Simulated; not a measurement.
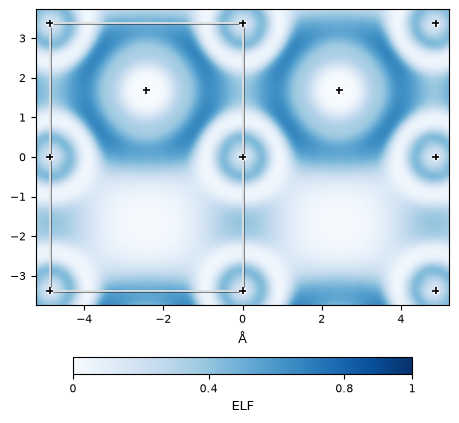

The ELF on a plane through atoms (crosses mark nuclei in the plane).

Theory: DFT, LDA, PAW with the program's default frozen-core files, scalar-relativistic.

Candidates:
A. MgB₂, a = 3.06 Å, b = 3.09 Å, c = 3.52 Å, α = 88.86°, β = 88.43°, γ = 60.86°. Space group P-1; changed on purpose from its base cell (equal xy, yz and zx shear strains of -2 %, PAW files); computed pressure about −7 GPa in this cell.
B. AgI, a = 4.61 Å, b = 4.61 Å, c = 6.04 Å, α = 90.00°, β = 90.00°, γ = 90.00°. Space group P4/nmm; not relaxed (largest force 0.8 eV/Å); computed pressure about −5 GPa in this cell.
C. Mg₂Sn, a = 4.87 Å, b = 4.87 Å, c = 6.76 Å, α = 90.00°, β = 90.00°, γ = 90.00°. Space group I4/mmm; changed on purpose from its base cell (equal xx and yy strain of +2 %, PAW files); computed pressure about −3 GPa in this cell.

Which candidate gave the map?

Candidate C: Mg₂Sn on the (100) plane of the conventional cell, which holds Mg and Sn. Mg–Sn (2.97 Å): the ELF peaks at about 0.65 in the valence shell of Sn, 1.6 Å from its nucleus, and is about 0.65 at the midpoint. Mg–Mg (3.38 Å): the ELF is about 0.40 at the midpoint.

Timing: 3 timed runs behind this (inputs of 3 to 4 atoms) needed 13 to 34 s of wall time each, on one thread of Arm Neoverse V1. Launch command: `dft run input.yaml --threads 1 --pin off --max-ram 4096MiB --backend cpu --events-out ev --progress --plain --runs-dir out`. The hosts were shared, and the program was a development build.
